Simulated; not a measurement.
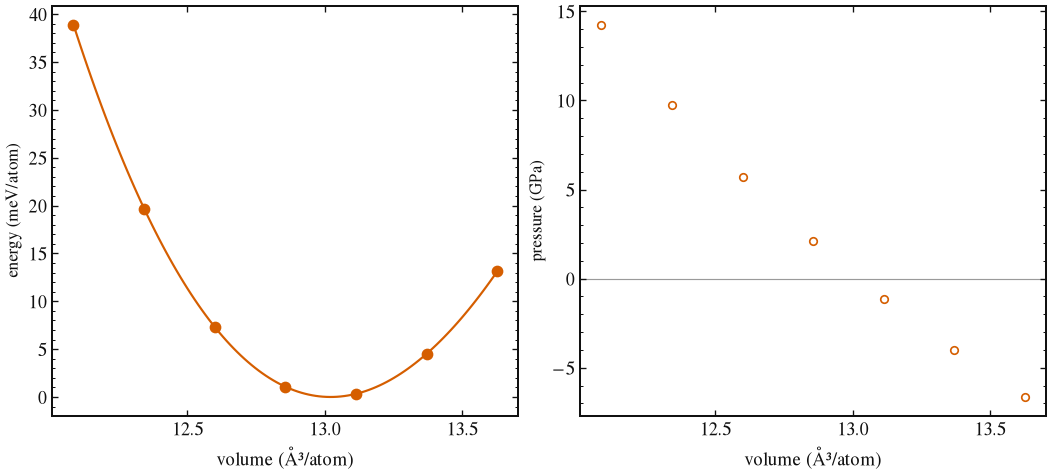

Method: plane-wave DFT, no spin polarisation; energies at scaled volumes of the given cell, shape and fractions fixed, counted from the fit's minimum, third-order Birch-Murnaghan fit. Level: PBE.

```tsv
setting	value
k mesh	7×7×7
occupations	Fermi–Dirac
smearing width	0.05 eV
potentials	PseudoDojo stringent
wave cutoff	1252 eV
density cutoff	5007 eV
```

Cell as given: a = 4.000 Å, b = 4.000 Å, c = 4.018 Å, α = 90.00°, β = 90.00°, γ = 90.00°; 5 atoms.

Figure. Energy and pressure against volume for BaTiO₃, space group P4mm (No. 99).

A third-order Birch–Murnaghan fit gives V0 = 13.02 Å³/atom, B0 = 162 GPa and B′ = 4.5. The energy is 38.90 meV/atom at volume 12.08 Å³/atom and 13.12 meV/atom at 13.63 Å³/atom; the lowest computed point is at volume 13.11 Å³/atom (0.33 meV/atom). The pressure falls from 14.25 GPa at volume 12.08 Å³/atom to −6.64 GPa at 13.63 Å³/atom, and changes sign near 13.02 Å³/atom.

Note: the atomic fractions, and in a volume scan the shape, are frozen while scaling, which makes layered, chain and framework solids too stiff.

The PBE equation of state behind this (5 atoms in its input) took 2.2 min on 2 threads of Arm Neoverse V1. The host was shared, so the time is rough. The program was a development build.
